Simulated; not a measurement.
Run report: Ti, band-structure calculation

The run: band-structure calculation of Ti (Im-3m, 1 atom in the cell). Method and program: DFT HSE06, scalar-relativistic, plane waves, PAW, no spin polarisation (unnamed code).

The structure derives from an entry of the Crystallography Open Database. Figures and captions count atoms from 1; the log counts them from 0 in places.

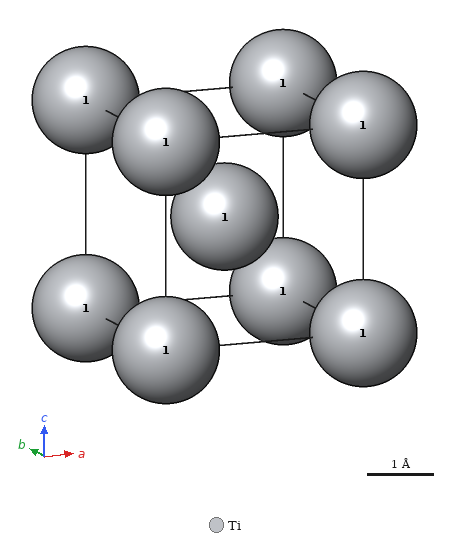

Fig. 1: The structure (spheres-only view of the cell 2 times as large as that of the calculation, set on its symmetry axes, seen slightly off an axis; atoms are numbered from 1 in the order of the input).

Summary:

| quantity | value |
| --- | --- |
| outcome | converged |
| space group (tolerance 0.01 Å) | Im-3m (229) |
| electrons treated | 12 |
| free energy | −2498.7544 eV |
| Fermi energy | 13.286 eV |
| gap on the k-point mesh | none (metallic) |
| pressure | −0.30 GPa |
| largest force (length of the vector) | under 0.001 eV/Å |
| hardware | 2 threads of Intel Xeon @ 2.70GHz, 189 GiB of memory available, shared host |
| wall time | 7 min (CPU time 13 min) |
| peak memory | 2.3 GiB |

Warnings of the run: the exchange loop's threshold is looser than advised for the stress; the SCF threshold is looser than advised for the printed stress.

The input:
```yaml
crystal:
  lattice:
    - [-1.6277527635, 1.6277527635, 1.6277527635]
    - [1.6277527635, -1.6277527635, 1.6277527635]
    - [1.6277527635, 1.6277527635, -1.6277527635]
  atoms:
    - { symbol: Ti, position: [0.0, 0.0, 0.0] }
basis:
  ecutwfc: 420
kpoints:
  mp_grid: { grid: [12, 12, 12] }
  band_path:
    path:
      - [[0.0, 0.0, 0.0], [0.5, -0.5, 0.5], [0.0, 0.0, 0.5], [0.0, 0.0, 0.0], [0.25, 0.25, 0.25], [0.5, -0.5, 0.5]]
      - [[0.25, 0.25, 0.25], [0.0, 0.0, 0.5]]
    npoints: 4
hamiltonian:
  xc: hse06
scf:
  occupations: { method: gaussian, width: 0.1 }
output:
  forces: true
  stress: true
  eigenvalues: true
  populations: true
  dos: { projected: true, de: 0.02 }
  bader: false
```

Command:
```bash
dft run input.yaml --threads 2 --pin off --max-ram 5120MiB --backend cpu --events-out ev --progress --plain --runs-dir out
```

The program's output:
```
Warning: output.stress: scf.convergence.dr2_threshold = 1e-7 eV (the SCF's general default) is looser than the 1e-10 eV advised for a printed stress (1e-10 eV for each atom of the cell: 1). What an SCF threshold leaves in a stress goes as its square root, and in the free energy as the threshold itself, and one threshold admits the most on a small cell: of the crystals measured, under no hybrid functional and no lock of the moments, on runs that ended without the residual-converged pass, on stresses that held no estimate of that error, the worst erred by over 100 MPa in a component at 1e-7 eV an atom and by under 5 at 1e-10. Set scf.convergence.dr2_threshold to 1e-10 eV or tighter. The threshold is an SCF's pass mark: one that does not reach it within its budget of iterations ends unconverged, or closes short of it on a stop that the run arms, and scf.convergence.dr2_threshold's page says what that costs each kind of run
Warning: output.stress: scf.exx.energy_threshold = 1e-6 eV is looser than the 1e-8 eV advised for a stress under a hybrid functional (1e-8 eV for each atom of the cell: 1). Every SCF of the exchange loop can meet its threshold on dr2 while the loop round them stops early: no threshold on dr2 bounds what that leaves in the stress. Set scf.exx.energy_threshold to 1e-8 eV or tighter. The threshold is the loop's pass mark: a loop that does not reach it within its budget of cycles ends unconverged, and scf.exx.energy_threshold's page has the law
Engine: dft, x86_64-unknown-linux-gnu
Pseudopotentials: kind: paw
Pseudopotential: Ti, paw, valence charge 12, recommended cutoff 420 eV (normal), Ti.paw
Functional definition: HSE06
  parameter a = 0.25
  parameter omega = 0.11/bohr
  exchange = pbe_x - a*pbe_x_sr(omega) + a*exact_x_sr(omega)
  correlation = pbe_c
Crystal: 1 atoms, lattice volume = 17.251 Å³
Basis set: ecut = 420 eV, 321 PW (Γ), exchange–correlation on 40×40×40 points (8 copies of the dense FFT grid, shifted against one another)
Bands: 10, of which v1, the nominal top of the filled ones, is band 6 counted from 1 (5 counted from 0)
Symmetry: 48 space group operations
Space group: Im-3m (ITA 229), of the structure as read, at distance tolerance 2.6e-5 Å
k-points: 72 of 1728
Non-local potential: Ti, projectors of the file, l = 0: 3, l = 1: 2, l = 2: 3, l = 3: 1
PAW form: soft (Blöchl's): semilocal exchange-correlation on the pseudo side does not see the compensation charge
PAW frozen core: Ti, regenerated for the run's functional, and the local potential with it (the file was generated under x = pbe(κ = 0.804, μ = 0.2195149727645171), c = pbe(β = 0.06672455060314922))
PAW one-centre angular grid: Ti, 590 points (default); XC on 64 Gauss nodes
Initial density: superposition of atomic densities (neutral atoms: chi_scale 0, normalization atom), corrected by the library's trained network
Initial wavefunctions: pseudopotential atomic-orbital guess
Functional: x = pbe(κ = 0.804, μ = 0.2195149727645171), c = pbe(β = 0.06672455060314922), warm-up for x = pbe(κ = 0.804, μ = 0.2195149727645171) + 0.25 (exact − pbe) at short range (hse, ω = 0.20786987370883472 Å⁻¹), c = pbe(β = 0.06672455060314922); HSE06 as pw.x's `hse` composes it (authors' and Libxc's form: `xc: wpbeh`)
SCF iter   1: F=—  HF=-2499.563345 eV  |F-HF|=—  |Δ(HF+E_count)|=         —  Δρ=2.10e-3  dr2=5.82e-4  ethr=1.77e-3  ⟨swp⟩=4.8  Hψ=2670  notcnv=0
preconditioner: auto → none  [metal: Δε(μ)=0.070 eV  Ē_g=4.153 eV  σ=0.100 eV  W_gap=0.38  n_scr=0 (ndim 8)  ℏωp=17.9 eV  f_vac=0.000  D(μ)=2.12/eV (n_scr^D=18)]
iter 2 solved again at ethr=4.81e-7 eV; its pass at ethr=4.85e-6 eV (dr2=5.77e-5 eV) is discarded
SCF iter   2: F=—  HF=-2499.563455 eV  |F-HF|=—  |Δ(HF+E_count)|=   1.10e-4  Δρ=1.04e-3  dr2=5.79e-5  ethr=4.81e-7  ⟨swp⟩=2.2  Hψ=2817  notcnv=0
SCF iter   3: F=—  HF=-2499.563466 eV  |F-HF|=—  |Δ(HF+E_count)|=   1.14e-5  Δρ=4.24e-4  dr2=1.49e-5  ethr=4.81e-7  ⟨swp⟩=3.6  Hψ=1544  notcnv=0
SCF iter   4: F=—  HF=-2499.563474 eV  |F-HF|=—  |Δ(HF+E_count)|=   7.28e-6  Δρ=4.30e-5  dr2=5.58e-8  ethr=1.24e-7  ⟨swp⟩=2.0  Hψ=2429  notcnv=0
SCF iter   5: F=—  HF=-2499.563474 eV  |F-HF|=—  |Δ(HF+E_count)|=   1.72e-7  Δρ=9.38e-6  dr2=1.62e-8  ethr=4.65e-10  ⟨swp⟩=4.0  Hψ=1704  notcnv=0
SCF iter   6: F=-2499.563474 eV  HF=-2499.563474 eV  |F-HF|=1.14e-11  |Δ(HF+E_count)|=   4.82e-9  Δρ=6.45e-7  dr2=3.64e-11  ethr=1.35e-10  ⟨swp⟩=3.2  Hψ=1323  notcnv=0
SCF 1 converged in 6 iterations: F = -2499.563474 eV  dr2 = 3.64e-11
  greatest PAW one-centre occupation: 0.999 electrons in one spin orbital (limit 2), on the Ti atom at site 0 (counted from 0), in its partial waves of l = 0
Initial density: handed on by an earlier stage of this run
Initial wavefunctions: those handed on with the density
Functional: x = pbe(κ = 0.804, μ = 0.2195149727645171) + 0.25 (exact − pbe) at short range (hse, ω = 0.20786987370883472 Å⁻¹), c = pbe(β = 0.06672455060314922); HSE06 as pw.x's `hse` composes it (authors' and Libxc's form: `xc: wpbeh`)
Exchange kernel: α = 0.2500, screened, ω = 0.2079 Å⁻¹, Wigner–Seitz truncation, v(0) = 1046.9320 eV·Å³, q-mesh 12×12×12, nearest image of the exchange supercell L = 33.83 Å, pair-density grid 12×12×12, without the augmentation charges, whose exchange is taken in its separable form by FFT convolution over the k-point mesh (sized by the pseudopotential files, 16×16×16 at the most), smooth part of the exact exchange by density-matrix convolution
Frozen-core exchange: fock
iter 1 solved again at ethr=9.02e-4 eV; its pass at ethr=1.00e-1 eV (dr2=1.08e-1 eV) is discarded
SCF iter   1: F=—  HF=-2498.796848 eV  |F-HF|=—  |Δ(HF+E_count)|=         —  Δρ=3.03e-2  dr2=1.88e-1  ethr=9.02e-4  ⟨swp⟩=4.1  Hψ=3518  notcnv=0
eigensolver tolerance schedule calibrated: the retry pair's looser diagonalisation under-reported the residual by θ = 0.37 (0.18/decade); ethr = c·dr2/N_el runs at the constant in force after the calibration composes with the one it found (an armed cap, an earlier calibration), c = 3.1e-2
preconditioner: auto → none  [metal: Δε(μ)=0.039 eV  Ē_g=5.363 eV  σ=0.100 eV  W_gap=0.21  n_scr=0 (ndim 8)  ℏωp=17.9 eV  f_vac=0.000  D(μ)=1.48/eV (n_scr^D=18)]
SCF iter   2: F=—  HF=-2498.736430 eV  |F-HF|=—  |Δ(HF+E_count)|=   6.04e-2  Δρ=8.01e-3  dr2=1.13e-2  ethr=4.44e-4  ⟨swp⟩=3.9  Hψ=2323  notcnv=0
SCF iter   3: F=—  HF=-2498.733374 eV  |F-HF|=—  |Δ(HF+E_count)|=   3.06e-3  Δρ=1.75e-3  dr2=5.64e-3  ethr=1.87e-5  ⟨swp⟩=3.8  Hψ=2214  notcnv=0
SCF iter   4: F=—  HF=-2498.751228 eV  |F-HF|=—  |Δ(HF+E_count)|=   1.79e-2  Δρ=2.62e-3  dr2=4.12e-3  ethr=6.14e-7  ⟨swp⟩=4.5  Hψ=1874  notcnv=0
SCF iter   5: F=—  HF=-2498.754536 eV  |F-HF|=—  |Δ(HF+E_count)|=   3.31e-3  Δρ=5.43e-4  dr2=3.02e-4  ethr=6.14e-7  ⟨swp⟩=4.3  Hψ=2299  notcnv=0
SCF iter   6: F=-2498.755089 eV  HF=-2498.755111 eV  |F-HF|=2.18e-5  |Δ(HF+E_count)|=   5.75e-4  Δρ=4.39e-4  dr2=2.62e-5  ethr=5.75e-8  ⟨swp⟩=4.6  Hψ=2347  notcnv=0
SCF 2 stopped early in 6 iterations: F = -2498.755089 eV  dr2 = 2.62e-5
hybrid outer 1: dexx = +2.892e-2 eV, tail = 1.16e-4 eV
Exchange kernel: α = 0.2500, screened, ω = 0.2079 Å⁻¹, Wigner–Seitz truncation, v(0) = 1046.9320 eV·Å³, q-mesh 12×12×12, nearest image of the exchange supercell L = 33.83 Å, pair-density grid 12×12×12, without the augmentation charges, whose exchange is taken in its separable form by FFT convolution over the k-point mesh (sized by the pseudopotential files, 16×16×16 at the most), smooth part of the exact exchange by density-matrix convolution
Frozen-core exchange: fock
SCF iter   1: F=—  HF=-2498.754433 eV  |F-HF|=—  |Δ(HF+E_count)|=         —  Δρ=1.22e-4  dr2=2.16e-6  ethr=4.84e-6  ⟨swp⟩=2.0  Hψ=1442  notcnv=0
preconditioner: auto → none  [metal: Δε(μ)=0.049 eV  Ē_g=5.144 eV  σ=0.100 eV  W_gap=0.27  n_scr=0 (ndim 8)  ℏωp=17.9 eV  f_vac=0.000  D(μ)=1.47/eV (n_scr^D=18)]
SCF iter   2: F=—  HF=-2498.754436 eV  |F-HF|=—  |Δ(HF+E_count)|=   3.52e-6  Δρ=7.02e-5  dr2=5.22e-7  ethr=1.29e-8  ⟨swp⟩=3.9  Hψ=1823  notcnv=0
SCF iter   3: F=—  HF=-2498.754436 eV  |F-HF|=—  |Δ(HF+E_count)|=   2.12e-7  Δρ=4.87e-5  dr2=3.99e-7  ethr=4.07e-9  ⟨swp⟩=3.8  Hψ=1738  notcnv=0
SCF iter   4: F=—  HF=-2498.754436 eV  |F-HF|=—  |Δ(HF+E_count)|=   1.60e-7  Δρ=2.00e-5  dr2=6.48e-8  ethr=3.14e-9  ⟨swp⟩=2.5  Hψ=1201  notcnv=0
SCF iter   5: F=-2498.754436 eV  HF=-2498.754436 eV  |F-HF|=1.91e-10  |Δ(HF+E_count)|=   2.16e-8  Δρ=1.57e-6  dr2=2.56e-10  ethr=5.18e-10  ⟨swp⟩=3.3  Hψ=1568  notcnv=0
SCF 3 converged in 5 iterations: F = -2498.754436 eV  dr2 = 2.56e-10
  Residual-converged pass: ⟨swp⟩=3.0  Hψ=1479  notcnv=0  max |occ|·‖R‖ = 2.3e-6 eV (tolerance 2.4e-6 eV)  dr2=2.78e-10  dr2_onsite=3.20e-10  max |Δocc| = 2.1e-10
```

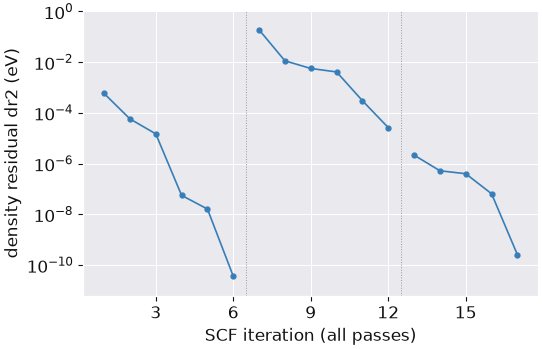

Fig. 2: Convergence of the self-consistent field: density residual dr2 against the SCF iteration. The run starts with a semilocal functional; after that each stretch between dotted lines is one SCF of the hybrid functional between two exact rebuilds of the exchange operator by the outer loop. Early passes are stopped at a loose threshold. The passes take 6, 6 and 5 iterations.

```
hybrid outer 2: dexx = +3.540e-6 eV, tail = 3.83e-8 eV, Δε = 9.27e-3 eV (about 2.14e-4 eV left of the loop's levels)
NSCF: frozen V_eff on 26 k-points
hybrid SCF converged: 2 outer / 11 inner (+6 warm-up), last move |dexx| = 3.54e-6 eV, tail = 3.83e-8 eV
Stability not checked: this state was not tested for a lower state beside it, because the functional holds exact exchange (a hybrid, or Hartree-Fock), whose exchange loop this test does not read (fock_operator; see scf.lower_state_search)
Free energy (F): -2498.754436 eV
Frozen-core exchange: fock
Harris-Foulkes:  -2498.754436 eV  (|F-HF|=1.91e-10)
Internal energy: -2498.747099 eV  (E = F + TS)
E sigma→0 (E₀):  -2498.750768 eV
Entropy (-TS):   -0.007337 eV (-7.337 meV/atom)
Fermi energy:    13.285824 eV
--- Per-component energies (eV) ---
  E_band       = -186.518874
  E_kinetic    = 271.886797
  E_local      = -798.783908  (includes V_loc(G=0)·N_el)
  E_nonlocal   = 5.088588
  E_hartree    = 325.595765
  E_xc         = -78.904039
  E_vxc        = -97.739039  (∫ρ·V_xc dr)
  E_exx        = -39.011728  (= α·E_x^exact, valence–valence)
  E_paw        = -1025.467196  (= ΣΔE_a)
  E_vpaw       = -140.139469  (= ΣTr[D̂ρ^β])
  E_aug_tail   = 0.000117  (compensation charges beyond the density's cutoff)
  E_ewald      = -1158.979555
  E_core_change = -0.171938  (= ΣΔE_core)
  E_smearing   = -0.007337  (= −TS)
  E_closure    = -0.000003  (closes the sum)
  Σ components = -2498.754436   (vs F -2498.754436, Δ=0.00e0)
--- Forces (eV/Å), atoms counted from 1 ---
  atom   1  Ti     0.00000000    -0.00000000     0.00000000
  max |Σ_I F_I| component: 5.96e-32 eV/Å
--- Stress (GPa, compression-positive) ---
       -0.296964       0.000000       0.000000
        0.000000      -0.296964       0.000000
       -0.000000      -0.000000      -0.296964
  P = ⅓ Tr σ = -0.2970 GPa (-2.970 kbar)
--- Band table (eV; the first three rows and the last of 72) ---
  k-point 0: bands = ["-48.2071", "-22.3915", "-22.3915", "-22.3915", "6.1035", "14.8953", "14.8953", "14.8953", "16.7881", "16.7881"]
  k-point 1: bands = ["-48.1974", "-22.4442", "-22.4066", "-22.3919", "6.3724", "14.7557", "14.8350", "15.0784", "16.6377", "16.7874"]
  k-point 2: bands = ["-48.1709", "-22.5860", "-22.4476", "-22.3928", "7.1364", "14.3855", "14.5400", "15.6047", "16.4260", "16.7987"]
  k-point 71: bands = ["-47.9637", "-22.8799", "-22.8799", "-22.8799", "10.5496", "10.5496", "18.0889", "18.0889", "18.0889", "22.2357"]
--- Löwdin populations: 1 site ---
  site symbol       q [e]
     0     Ti     11.8066
  spilling = 0.016118 (of n_electrons = 12.000000)
```

File populations.tsv:
```
# site	symbol	l	j	q
# orbitals = lowdin
# n_electrons = 12.000000
# spilling = 0.016118
0	Ti	0_3S	-	1.920822
0	Ti	0_4S	-	0.952529
0	Ti	1_3P	-	5.988995
0	Ti	2_3D	-	2.944237
```

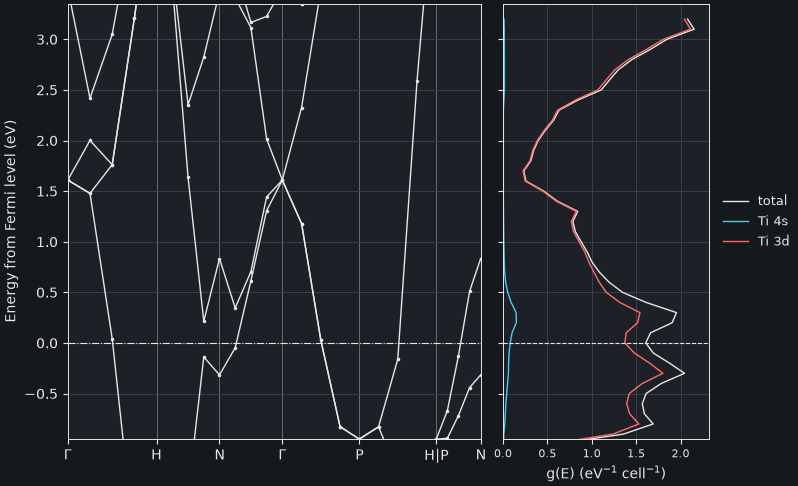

Fig. 3: Band structure along Γ–H–N–Γ–P–H|P–N and density of states (projected on Löwdin-orthogonalised atomic shells), with energies from the Fermi level. Bands cross the Fermi level: a metal at this level of theory.
